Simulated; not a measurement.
## Geometry relaxation, with input and output: SnSe2

SnSe2 (P-3m1, 3 atoms in the cell), computed with DFT, PBE, dispersion d3bj, plane waves, PAW.

The structure derives from an entry of the Crystallography Open Database. The run did not end well.

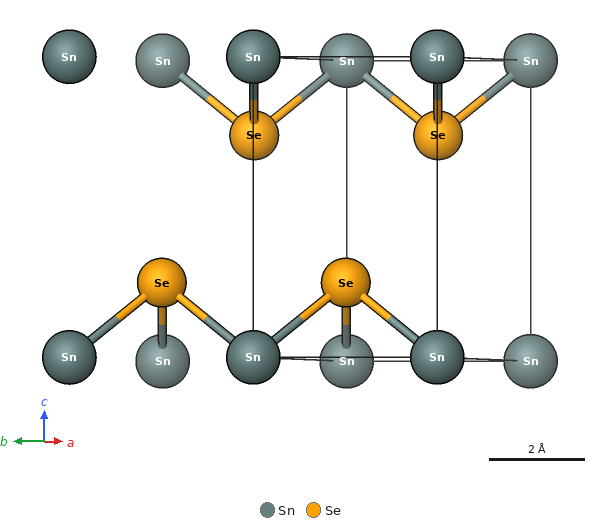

*The input geometry (ball-and-stick view of the cell of the calculation, repeated 1 × 2 × 1, seen at an oblique angle).*

Near neighbours in the crystal (not all of them lie inside the picture): Sn has 6 Se at 2.77 Å; Se has 3 Sn at 2.77 Å.

**Input file**
```yaml
crystal:
  lattice:
    - [3.9063281175, 0.0, 0.0]
    - [-1.9531640588, 3.3829793853, 0.0]
    - [0.0, 0.0, 6.3855195581]
  atoms:
    - { symbol: Sn, position: [0.0, 0.0, 0.0] }
    - { symbol: Se, position: [0.3333333333, 0.6666666667, 0.2528740145] }
    - { symbol: Se, position: [0.6666666667, 0.3333333333, 0.7471259855] }
  symmetry: { detect: false }
basis:
  ecutwfc: 420
  ecutrho_ratio: 6
kpoints:
  mp_grid: { grid: [12, 12, 6] }
hamiltonian:
  xc: pbe
  dispersion: d3bj
scf:
  occupations: { method: cold, width: 0.3 }
output:
  forces: true
  eigenvalues: true
  stress: true
relax:
  adjacent_minimum: "off"
  f_tol: 0.01
  max_steps: 30
  cell: { stress_tol: 0.1, fix: [volume] }
```

Launched with:
```bash
dft run input.yaml --threads 1 --pin off --max-ram 2560MiB --backend cpu --events-out ev --progress --plain --runs-dir out
```

**Log**
```
The last accepted step is kept in [file] (removed where the run ends without a failure and the disk answers)
the start keeps a symmetry that the run doesn't impose, so 3 atoms are moved at random by 1.00e-2 Å, to let the relaxation leave a saddle point. relax.escape_saddle: false keeps them in place
Engine: dft, aarch64-unknown-linux-gnu
Pseudopotentials: kind: paw
Pseudopotential: Sn, paw, valence charge 14, recommended cutoff 420 eV (normal), Sn.paw
Pseudopotential: Se, paw, valence charge 16, recommended cutoff 420 eV (normal), Se.paw
Functional definition: PBE
  parameter kappa = 0.804
  parameter beta = 0.06672455060314922
  exchange = pbe_x(kappa = kappa, mu = beta*pi^2/3)
  correlation = pbe_c(beta = beta)
Crystal: 3 atoms, lattice volume = 84.385 Å³
Basis set: ecut = 420 eV, 1665 PW (Γ), exchange–correlation on 64×64×108 points (8 copies of the dense FFT grid, shifted against one another)
Bands: 28, of which v1, the nominal top of the filled ones, is band 23 counted from 1 (22 counted from 0)
Symmetry: 1 space group operations
k-points: 436 of 864 (time reversal used)
Non-local potential: Sn, projectors of the file, l = 0: 2, l = 1: 2, l = 2: 2, l = 3: 2
Non-local potential: Se, projectors of the file, l = 0: 2, l = 1: 2, l = 2: 3, l = 3: 1
PAW form: soft (Blöchl's): semilocal exchange-correlation on the pseudo side does not see the compensation charge
PAW one-centre angular grid: Sn, 590 points (default); XC on 64 Gauss nodes
PAW one-centre angular grid: Se, 590 points (default); XC on 64 Gauss nodes
Initial density: superposition of atomic densities (neutral atoms: chi_scale 0, normalization atom), corrected by the library's trained network
Initial wavefunctions: pseudopotential atomic-orbital guess
Functional: x = pbe(κ = 0.804, μ = 0.2195149727645171), c = pbe(β = 0.06672455060314922)
SCF iter   1: F=—  HF=-16964.144466 eV  |F-HF|=—  |Δ(HF+E_count)|=         —  Δρ=1.73e-3  dr2=4.80e-3  ethr=1.77e-3  ⟨swp⟩=5.7  Hψ=49622  notcnv=0
preconditioner: auto → Resta (q_TF=auto, 2.466 Å⁻¹)  ε∞=2.7  [insulator: Δε(μ)=0.596 eV  Ē_g=15.772 eV  σ=0.300 eV  W_gap=0.72  n_scr=22 (ndim 8)  ℏωp=20.6 eV  f_vac=0.097  D(μ)=-0.00/eV (n_scr^D=0)  ε∞_Penn≈2.7]
SCF iter   2: F=—  HF=-16964.127787 eV  |F-HF|=—  |Δ(HF+E_count)|=   1.33e-3  S|Δr|=   5.57e-2  Δρ=6.32e-4  dr2=2.04e-4  ethr=1.04e-5  ⟨swp⟩=3.0  Hψ=25875  notcnv=0
SCF iter   3: F=—  HF=-16964.126758 eV  |F-HF|=—  |Δ(HF+E_count)|=   5.29e-5  S|Δr|=   4.07e-3  Δρ=3.41e-4  dr2=5.76e-5  ethr=4.43e-7  ⟨swp⟩=2.0  Hψ=22185  notcnv=0
SCF iter   4: F=—  HF=-16964.126261 eV  |F-HF|=—  |Δ(HF+E_count)|=   9.51e-5  S|Δr|=   2.05e-3  Δρ=1.01e-4  dr2=6.05e-6  ethr=1.25e-7  ⟨swp⟩=2.0  Hψ=15038  notcnv=0
SCF iter   5: F=—  HF=-16964.126358 eV  |F-HF|=—  |Δ(HF+E_count)|=   2.01e-5  S|Δr|=   3.27e-4  Δρ=1.59e-5  dr2=2.81e-7  ethr=1.32e-8  ⟨swp⟩=2.0  Hψ=15653  notcnv=0
SCF iter   6: F=-16964.126358 eV  HF=-16964.126358 eV  |F-HF|=2.62e-8  |Δ(HF+E_count)|=   5.23e-6  S|Δr|=   5.23e-7  Δρ=6.66e-6  dr2=6.82e-8  ethr=2.17e-10  ⟨swp⟩=6.8  Hψ=55757  notcnv=0
Mixer restart at iter 6: flushing history
SCF iter   7: F=—  HF=-16964.360821 eV  |F-HF|=—  |Δ(HF+E_count)|=         —  Δρ=5.61e-4  dr2=2.20e-4  ethr=1.48e-10  ⟨swp⟩=2.0  Hψ=21984  notcnv=0
SCF iter   8: F=—  HF=-16964.360816 eV  |F-HF|=—  |Δ(HF+E_count)|=   4.88e-6  S|Δr|=   5.73e-7  Δρ=1.51e-4  dr2=1.66e-5  ethr=1.48e-10  ⟨swp⟩=4.8  Hψ=36409  notcnv=0
SCF iter   9: F=—  HF=-16964.360808 eV  |F-HF|=—  |Δ(HF+E_count)|=   7.76e-6  S|Δr|=   1.10e-7  Δρ=4.59e-5  dr2=2.25e-6  ethr=1.48e-10  ⟨swp⟩=3.3  Hψ=32477  notcnv=0
SCF iter  10: F=—  HF=-16964.360809 eV  |F-HF|=—  |Δ(HF+E_count)|=   8.69e-7  S|Δr|=   9.90e-9  Δρ=1.77e-5  dr2=4.41e-7  ethr=1.48e-10  ⟨swp⟩=3.0  Hψ=30919  notcnv=0
SCF iter  11: F=-16964.360810 eV  HF=-16964.360810 eV  |F-HF|=1.01e-7  |Δ(HF+E_count)|=   6.36e-7  S|Δr|=   1.07e-8  Δρ=7.44e-6  dr2=9.09e-8  ethr=1.48e-10  ⟨swp⟩=3.3  Hψ=52477  notcnv=0
SCF 1 converged in 11 iterations: F = -16964.360810 eV  dr2 = 9.09e-8
  greatest PAW one-centre occupation: 1.000 electrons in one spin orbital (limit 2), on the Se atom at site 2 (counted from 0), in its partial waves of l = 2
relax step   1: F+E_penalty+E_count = -16964.36081021 eV  Δ(F+E_penalty+E_count) = +0.000e0 eV  max|allowed force component| = 3.205e-1 eV/Å  Δτ_max = 0.0000 Å  P = -3.131 GPa  Ω = 84.385 Å³  fix = [volume]  reactions: volume -3.131 GPa  (11 SCF iters, dr2 threshold 1.00e-7 eV, accepted)
Basis set: ecut = 420 eV, 1677 PW (Γ), exchange–correlation on 64×64×108 points (8 copies of the dense FFT grid, shifted against one another)
Initial density: handed on by an earlier stage of this run
Initial wavefunctions: those handed on with the density
iter 1 solved again at ethr=6.83e-5 eV; its pass at ethr=3.10e-3 eV (dr2=3.14e-2 eV) is discarded
SCF iter   1: F=—  HF=-16964.285756 eV  |F-HF|=—  |Δ(HF+E_count)|=         —  Δρ=5.71e-3  dr2=2.62e-2  ethr=6.83e-5  ⟨swp⟩=1.0  Hψ=54932  notcnv=0
preconditioner: auto → Resta (q_TF=auto, 2.466 Å⁻¹)  ε∞=2.7  [insulator: Δε(μ)=0.866 eV  Ē_g=16.028 eV  σ=0.300 eV  W_gap=0.89  n_scr=22 (ndim 8)  ℏωp=20.6 eV  f_vac=0.140  D(μ)=-0.00/eV (n_scr^D=0)  ε∞_Penn≈2.7]
SCF iter   2: F=—  HF=-16964.270325 eV  |F-HF|=—  |Δ(HF+E_count)|=   7.08e-3  S|Δr|=   3.03e-2  Δρ=2.58e-3  dr2=4.53e-3  ethr=5.69e-5  ⟨swp⟩=2.0  Hψ=14074  notcnv=0
SCF iter   3: F=—  HF=-16964.268353 eV  |F-HF|=—  |Δ(HF+E_count)|=   9.20e-4  S|Δr|=   3.74e-3  Δρ=6.22e-4  dr2=4.03e-4  ethr=9.85e-6  ⟨swp⟩=2.8  Hψ=19033  notcnv=0
SCF iter   4: F=—  HF=-16964.266512 eV  |F-HF|=—  |Δ(HF+E_count)|=   6.30e-5  S|Δr|=   6.82e-3  Δρ=2.14e-4  dr2=4.35e-5  ethr=8.76e-7  ⟨swp⟩=2.0  Hψ=21382  notcnv=0
SCF iter   5: F=—  HF=-16964.266752 eV  |F-HF|=—  |Δ(HF+E_count)|=   1.74e-6  S|Δr|=   8.52e-4  Δρ=7.90e-5  dr2=7.05e-6  ethr=9.45e-8  ⟨swp⟩=2.0  Hψ=21365  notcnv=0
SCF iter   6: F=—  HF=-16964.266863 eV  |F-HF|=—  |Δ(HF+E_count)|=   3.85e-6  S|Δr|=   3.95e-4  Δρ=2.67e-5  dr2=1.20e-6  ethr=1.53e-8  ⟨swp⟩=2.0  Hψ=21373  notcnv=0
SCF iter   7: F=-16964.266837 eV  HF=-16964.266837 eV  |F-HF|=1.02e-7  |Δ(HF+E_count)|=   8.69e-7  S|Δr|=   9.60e-5  Δρ=1.12e-5  dr2=1.17e-7  ethr=6.52e-10  ⟨swp⟩=6.1  Hψ=56128  notcnv=0
Mixer restart at iter 7: flushing history
SCF iter   8: F=—  HF=-16964.346236 eV  |F-HF|=—  |Δ(HF+E_count)|=         —  Δρ=1.86e-4  dr2=2.66e-5  ethr=2.54e-10  ⟨swp⟩=2.0  Hψ=22324  notcnv=0
SCF iter   9: F=—  HF=-16964.346235 eV  |F-HF|=—  |Δ(HF+E_count)|=   1.28e-6  S|Δr|=   1.61e-7  Δρ=4.95e-5  dr2=1.71e-6  ethr=2.54e-10  ⟨swp⟩=4.0  Hψ=34071  notcnv=0
SCF iter  10: F=-16964.346234 eV  HF=-16964.346234 eV  |F-HF|=2.06e-7  |Δ(HF+E_count)|=   4.95e-7  S|Δr|=   2.84e-8  Δρ=1.54e-5  dr2=2.23e-7  ethr=2.54e-10  ⟨swp⟩=2.5  Hψ=56839  notcnv=0
SCF 2 converged in 10 iterations: F = -16964.346234 eV  dr2 = 2.23e-7
  greatest PAW one-centre occupation: 1.000 electrons in one spin orbital (limit 2), on the Se atom at site 1 (counted from 0), in its partial waves of l = 2
relax step   2: F+E_penalty+E_count = -16964.34623508 eV  Δ(F+E_penalty+E_count) = +1.458e-2 eV  max|allowed force component| = 5.673e-1 eV/Å  Δτ_max = 0.1009 Å  P = -0.133 GPa  Ω = 84.385 Å³  energy of the carried Pulay correction = +5.025e-18 eV  fix = [volume]  (10 SCF iters, dr2 threshold 3.00e-7 eV, rejected (line search))
iter 1 solved again at ethr=2.54e-5 eV; its pass at ethr=3.10e-3 eV (dr2=1.17e-2 eV) is discarded
SCF iter   1: F=—  HF=-16964.218544 eV  |F-HF|=—  |Δ(HF+E_count)|=         —  Δρ=3.49e-3  dr2=1.26e-2  ethr=2.54e-5  ⟨swp⟩=2.2  Hψ=56659  notcnv=0
preconditioner: auto → Resta (q_TF=auto, 2.466 Å⁻¹)  ε∞=2.7  [insulator: Δε(μ)=0.670 eV  Ē_g=15.901 eV  σ=0.300 eV  W_gap=0.77  n_scr=22 (ndim 8)  ℏωp=20.6 eV  f_vac=0.118  D(μ)=-0.00/eV (n_scr^D=0)  ε∞_Penn≈2.7]
SCF iter   2: F=—  HF=-16964.220760 eV  |F-HF|=—  |Δ(HF+E_count)|=   3.46e-3  S|Δr|=   2.04e-2  Δρ=1.61e-3  dr2=2.12e-3  ethr=2.54e-5  ⟨swp⟩=2.0  Hψ=14039  notcnv=0
SCF iter   3: F=—  HF=-16964.219106 eV  |F-HF|=—  |Δ(HF+E_count)|=   4.87e-4  S|Δr|=   4.21e-3  Δρ=4.32e-4  dr2=2.30e-4  ethr=4.61e-6  ⟨swp⟩=2.1  Hψ=15929  notcnv=0
SCF iter   4: F=—  HF=-16964.220370 eV  |F-HF|=—  |Δ(HF+E_count)|=   2.18e-5  S|Δr|=   4.62e-3  Δρ=1.49e-4  dr2=2.22e-5  ethr=5.01e-7  ⟨swp⟩=2.0  Hψ=22239  notcnv=0
SCF iter   5: F=—  HF=-16964.219944 eV  |F-HF|=—  |Δ(HF+E_count)|=   2.20e-5  S|Δr|=   1.58e-3  Δρ=5.62e-5  dr2=3.81e-6  ethr=4.83e-8  ⟨swp⟩=2.0  Hψ=22245  notcnv=0
SCF iter   6: F=—  HF=-16964.219857 eV  |F-HF|=—  |Δ(HF+E_count)|=   1.22e-6  S|Δr|=   3.23e-4  Δρ=1.91e-5  dr2=5.68e-7  ethr=8.28e-9  ⟨swp⟩=2.0  Hψ=22245  notcnv=0
SCF iter   7: F=—  HF=-16964.219891 eV  |F-HF|=—  |Δ(HF+E_count)|=   3.88e-7  S|Δr|=   1.21e-4  Δρ=8.74e-6  dr2=8.12e-8  ethr=1.24e-9  ⟨swp⟩=2.0  Hψ=21374  notcnv=0
SCF iter   8: F=—  HF=-16964.219870 eV  |F-HF|=—  |Δ(HF+E_count)|=   7.58e-7  S|Δr|=   7.69e-5  Δρ=2.34e-6  dr2=4.67e-9  ethr=1.76e-10  ⟨swp⟩=2.0  Hψ=21424  notcnv=0
SCF iter   9: F=—  HF=-16964.219859 eV  |F-HF|=—  |Δ(HF+E_count)|=   2.59e-8  S|Δr|=   3.88e-5  Δρ=5.73e-7  dr2=3.96e-10  ethr=1.01e-11  ⟨swp⟩=2.0  Hψ=17970  notcnv=0
```

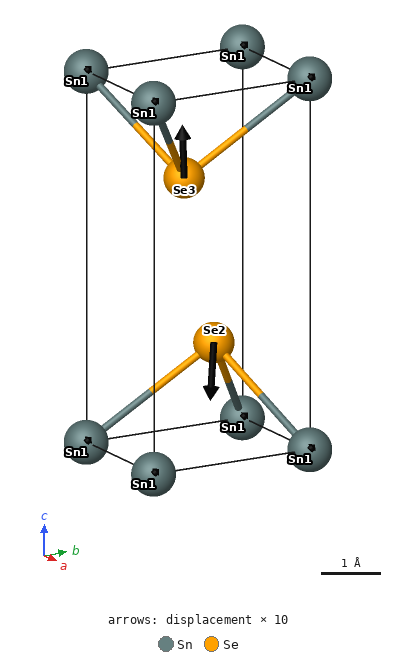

*The starting structure with the displacements (without the part carried along by the change of the cell) as black arrows, magnified 10 times (ball-and-stick view of the cell of the calculation, seen slightly off an axis).*

The run was cut off at its time limit before the relaxation converged, so the last structure is only a point on the way. The largest move relative to the cell is that of Se2, 0.10 Å. By element the largest moves are Se 0.10 Å, Sn 0.01 Å. The drawn cell changes at constant volume: a 3.906 → 3.891 Å (−0.4 %), b 3.906 → 3.893 Å (−0.3 %), c 6.386 → 6.436 Å (+0.8 %). Distances before and after: Sn1–Se2 2.793 → 2.717 Å, Sn1–Se3 2.782 → 2.724 Å. Among the angles that change: Sn1–Se2–Sn1 89.2° → 91.6°, Se2–Sn1–Se2 89.2° → 91.6°, Se2–Sn1–Se2 89.2° → 91.5°. The space group (tolerance 0.01 Å) goes from P1 (No. 1) to P3m1 (No. 156). The energy rises by 4.9 meV per atom in 1 geometry step. The largest force component goes from 0.32 to 0.57 eV/Å. The pressure goes from −3.13 to −0.13 GPa. The line search rejected the trial step at point 1 (counted from 0) and went back. (Atoms are counted from 1 in the order of the input.)

**Trajectory as extended XYZ (Å, eV, eV/Å), 2 frames, from step=1 to step=2**
```
3
Lattice="3.9063 0.0000 0.0000 -1.9532 3.3830 0.0000 0.0000 0.0000 6.3855" Properties=species:S:1:pos:R:3:forces:R:3 step=1 energy=-16964.36081 pressure_GPa=-3.13
Sn    0.0009   -0.0097   -0.0021   -0.0080   0.0723   0.0786
Se    0.0019    2.2642    1.6190   -0.0060  -0.0351  -0.3205
Se    1.9488    1.1359    4.7744    0.0140  -0.0373   0.2419
3
Lattice="3.8908 -0.0021 -0.0002 -1.9473 3.3707 0.0001 -0.0004 -0.0001 6.4364" Properties=species:S:1:pos:R:3:forces:R:3 step=2 energy=-16964.34624 pressure_GPa=-0.13 accepted=F
Sn   -0.0003    0.0002    0.0066   -0.0022   0.0187  -0.1037
Se   -0.0034    2.2500    1.5304    0.0072  -0.0095   0.5673
Se    1.9453    1.1256    4.9050   -0.0050  -0.0092  -0.4636
```

**What the run reported**

- outcome: stopped at the time limit
- space group (tolerance 0.01 Å): P-3m1 (164) → P3m1 (156)
- final cell: a = 3.891 Å, b = 3.893 Å, c = 6.436 Å, α = 90.00°, β = 90.01°, γ = 120.05°
- hardware: 1 thread of Arm Neoverse V1, 24 GiB of memory available, shared host
- wall time: 6.7 min
- peak memory: 0.99 GiB

**Diagnosis**

Settings noted for this run: basis.ecutrho_ratio set to 6; crystal.symmetry set to {"detect": false}; scf.occupations.method set to cold (from gaussian); scf.occupations.width set to 0.3 (from 0.02). The run was cut off by its time limit, so the output is incomplete.
